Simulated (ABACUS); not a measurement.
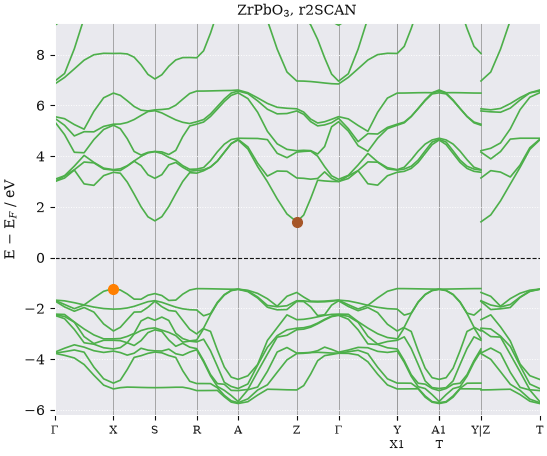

Write a caption that states what the plot shows.

Band structure of ZrPbO3, space group Amm2, 5 atoms in the primitive cell (a = 4.13 Å, b = 4.17 Å, c = 4.17 Å, α = 89.93°, β = 90.00°, γ = 90.00°). Level of theory: r2SCAN, SG15 ONCV 1.2 PBE, no spin polarisation, no spin-orbit coupling, 1320 eV cutoff, Fermi-Dirac smearing of 0.05 eV; code ABACUS. Energies are counted from the Fermi level. The path has few k points, so lines between them are rough.

The bands leave a gap. The gap along this path is 2.63 eV and indirect, from the valence-band top at X to the conduction-band bottom at Z; the smallest direct gap is 2.78 eV, at Z. At S the lowest conduction band lies only 0.04 eV higher. At A the top valence band lies only 0.02 eV lower. The top valence level at X is a single band, not degenerate (spin aside). The top valence band spans 0.7 eV and the lowest conduction band 3.2 eV. The direct gaps are 2.87 eV at S, 5.88 eV at A and 2.78 eV at Z.

The density is read from an earlier self-consistent run, whose mesh may be coarse. The potentials were made for another functional. Spin-orbit coupling is left out, which matters for Pb. In reduced coordinates of the cell that was run, X is (0, 0.499, −0.499), S is (0, 0, −0.5), R is (−0.5, 0, −0.5), A is (−0.5, 0.499, −0.499), Z is (−0.5, 0, 0), Y is (0, −0.5, −0.5), X1 is (0, −0.499, −0.501), A1 is (−0.5, −0.499, −0.501) and T is (−0.5, −0.5, −0.5).

Time and hardware: the ABACUS run behind this (5 atoms in its input, one SCF iteration) needed 74 s on 4 MPI ranks of Intel Xeon 6975P-C (Granite Rapids). Command: `OMP_NUM_THREADS=1 mpirun -np 4 abacus > log`. The host was shared with other jobs, which can slow a run.
